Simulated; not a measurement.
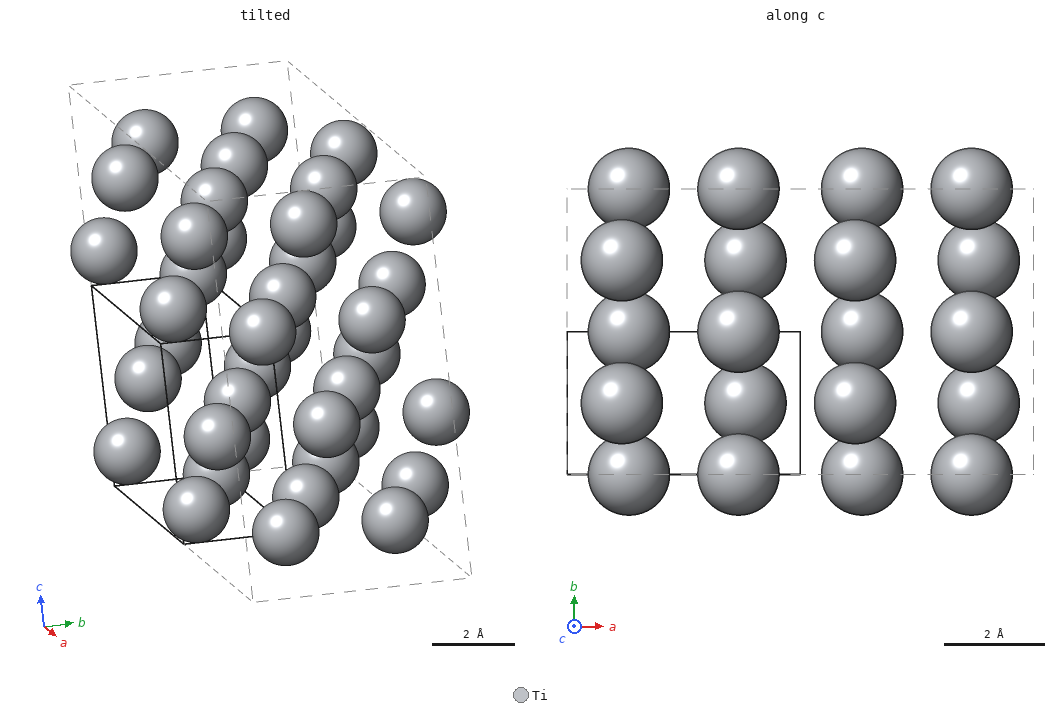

The figure gives a spheres-only picture of the atoms, viewed slightly off an axis and along the c axis. The solid frame is a single conventional unit cell within a 2×2×2 block.

The element is titanium. The structure has C2/m (No. 12) symmetry and a base-centred monoclinic lattice. The cell holds four atoms. The neighbours of Ti are twelve Ti in a distorted cuboctahedral arrangement at about 2.8 to 3.0 Å.

The structure comes from a structure as deposited in the Crystallography Open Database. The cell was then strained or its atoms displaced on purpose. The program was used for an electronic-structure calculation on it.

The PBEsol single point behind this (2 atoms in its input) needed 21 s on 2 threads of AMD EPYC 9R45 (Zen 5), with a peak memory of 1.8 GiB. The host was shared with other jobs. The program was a development build.
